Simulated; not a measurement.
System: MgO, space group Fm-3m (No. 225).

Starting cell:
```cif
data_structure
_symmetry_space_group_name_H-M 'P 1'
_symmetry_Int_Tables_number 1
_cell_length_a 2.8964
_cell_length_b 2.8964
_cell_length_c 2.8964
_cell_angle_alpha 60.000
_cell_angle_beta 60.000
_cell_angle_gamma 60.000
_cell_volume 17.18
loop_
_atom_site_label
_atom_site_type_symbol
_atom_site_fract_x
_atom_site_fract_y
_atom_site_fract_z
_atom_site_occupancy
Mg1 Mg 0.00000 0.00000 0.00000 1
O1 O 0.50000 0.50000 0.50000 1
```

How it was computed, with an electronic-structure code: optical phonons of an insulator on the approach to the zone centre along x, y and z with the field of polar modes, imaginary frequencies are negative; plane waves with PAW datasets. Level: PBEsol, no spin polarisation.

| setting | value |
| --- | --- |
| wave cutoff | 420 eV |
| k mesh | 10×10×10 |
| occupations | fixed |
| pressure | 16 GPa |

Describe the result: the polar optical modes, transverse and longitudinal, approaching the zone centre along x.

The transverse (TO, twofold) lines lie at 468.1 and the longitudinal (LO) ones at 758.2 cm⁻¹, the same along x, y and z by the cubic symmetry.

| at | frequency (cm⁻¹) | degeneracy | dipole strength ((D/Å)²/amu) |
| --- | --- | --- | --- |
| x | 468.1 | 2 | 18.1 |
| x | 758.2 | 1 | 9.04 |

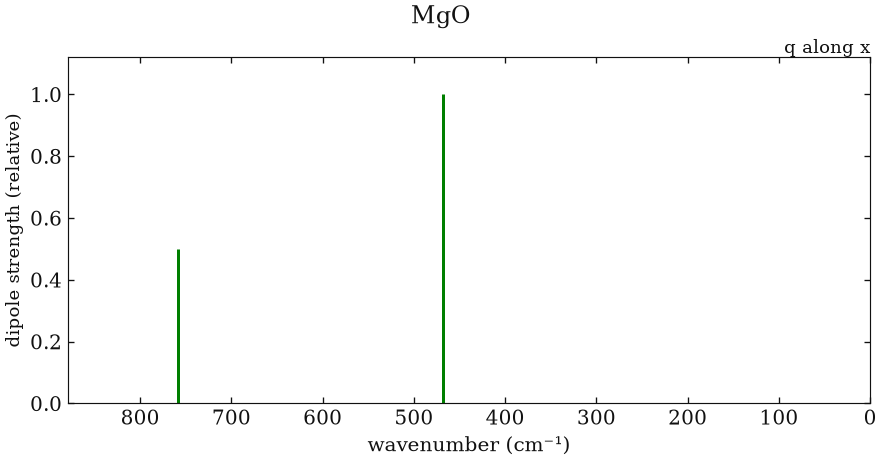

The spectrum is scaled to its strongest line.

Timing: the PBEsol phonon run behind this took 7.3 s (wall time) on one thread of Arm Neoverse V2, with a peak memory of 0.34 GiB. Command: `dft run input.yaml --threads 1 --pin off --max-ram 3072MiB --backend cpu --events-out ev --progress --plain --runs-dir out`. The host was shared with other jobs. The program was a development build.
